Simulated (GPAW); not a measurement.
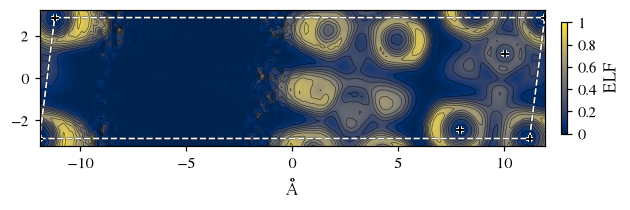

The ELF on a plane through atoms (crosses mark nuclei in the plane).

Computed with GPAW 26.7.0, Kohn-Sham DFT of a periodic cell, PBE, GPAW PAW data sets (gpaw-data 1.2.1).

Candidates:
A. Mn3AgN, a = 4.02 Å, b = 4.02 Å, c = 4.02 Å, α = 90.00°, β = 90.00°, γ = 90.00°. Space group Pm-3m; computed pressure about −2 GPa in this cell; spin-polarised.
B. MoSe2, a = 3.32 Å, b = 3.32 Å, c = 22.89 Å, α = 90.00°, β = 90.00°, γ = 120.00°. Space group P-3m1; a cell that goes back to a database of computed crystals (as listed there, or changed since), not necessarily the ambient phase.
C. Te2Mo, a = 3.56 Å, b = 3.56 Å, c = 24.81 Å, α = 90.00°, β = 90.00°, γ = 120.00°. Space group P-3m1; a cell that goes back to a database of computed crystals (as listed there, or changed since), not necessarily the ambient phase.

Which system is this?

Answer. Candidate B: MoSe2 on the (111) plane of the conventional cell, which holds Mo and Se. Mo–Se (2.53 Å): the ELF is about 0.50 at the midpoint.

Wall time of the runs: PBE single point (2 runs, 6 atoms), 3.7 to 5.3 min each; PBE band structure (5 atoms), 11 min. They ran on one thread of various Arm Neoverse and Intel Xeon processors. Each time covers all that its run computed. The hosts were shared, so the times are rough.
